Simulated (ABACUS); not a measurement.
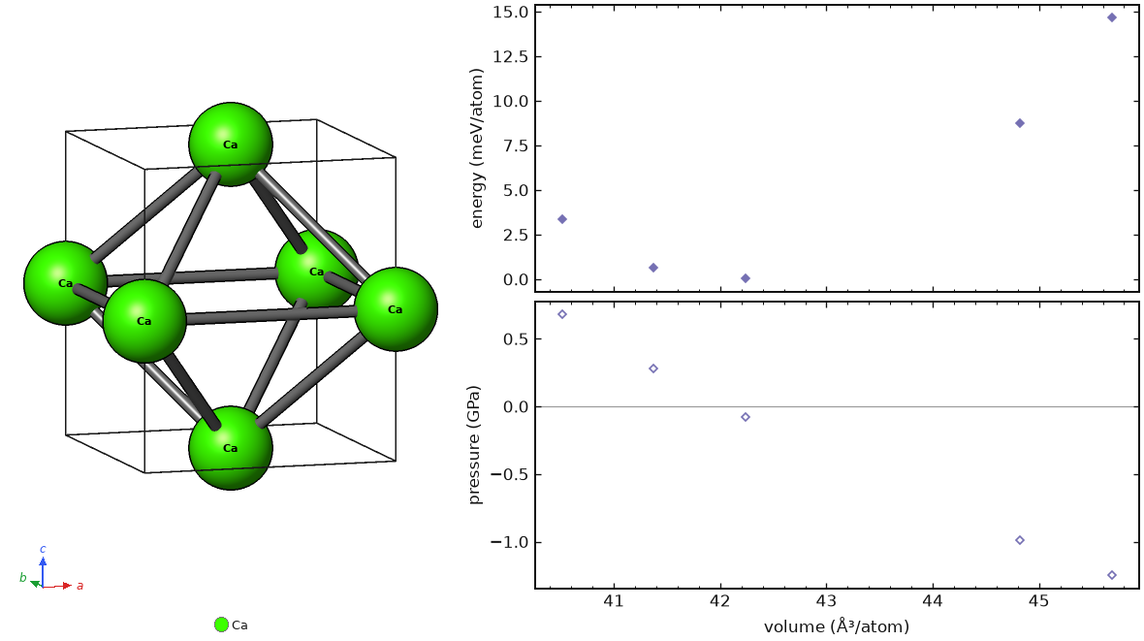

The figure shows the energy and pressure against volume for Ca, space group Immm (No. 71). The conventional cell is drawn beside the plot.

The given structure:
```cif
data_structure
_symmetry_space_group_name_H-M 'P 1'
_symmetry_Int_Tables_number 1
_cell_length_a 3.8461
_cell_length_b 3.8461
_cell_length_c 3.8461
_cell_angle_alpha 113.937
_cell_angle_beta 113.751
_cell_angle_gamma 101.041
_cell_volume 43.10
loop_
_atom_site_label
_atom_site_type_symbol
_atom_site_fract_x
_atom_site_fract_y
_atom_site_fract_z
_atom_site_occupancy
Ca1 Ca 0.50000 0.50000 0.00000 1
```

How it was computed, with ABACUS 3.10.1: DFT in plane waves or numerical atomic orbitals with pseudopotentials, no spin polarisation; energies at scaled volumes of the given cell, shape and fractions fixed, counted from the fit's minimum, third-order Birch-Murnaghan fit. Level: PBE.

k mesh 9×9×9; occupations Fermi–Dirac; smearing width 0.05 eV; potentials PseudoDojo NC SR 0.4.1 PBE standard; wave cutoff 925.2 eV; density cutoff 3701 eV; program settings basis pw.

The points at volume 43.10 Å³/atom and 43.96 Å³/atom are left out of the plot. What values does the calculation give there?

```json
{"volume (Å³/atom)": "43.10", "energy (meV/atom)": "1.27", "pressure (GPa)": "-0.41"}
{"volume (Å³/atom)": "43.96", "energy (meV/atom)": "4.21", "pressure (GPa)": "-0.72"}
```

Caveats: shape and atomic fractions are frozen while scaling, which makes layered, chain and framework solids too stiff.

Timing: 8 timed runs behind this (PBE equation of state) took 13 to 90 s of wall time each (median 13 s), on 4 MPI ranks of Intel Xeon Platinum 8488C (Sapphire Rapids). Launch command: `OMP_NUM_THREADS=1 mpirun -np 4 abacus > log`. The hosts were shared with other jobs.
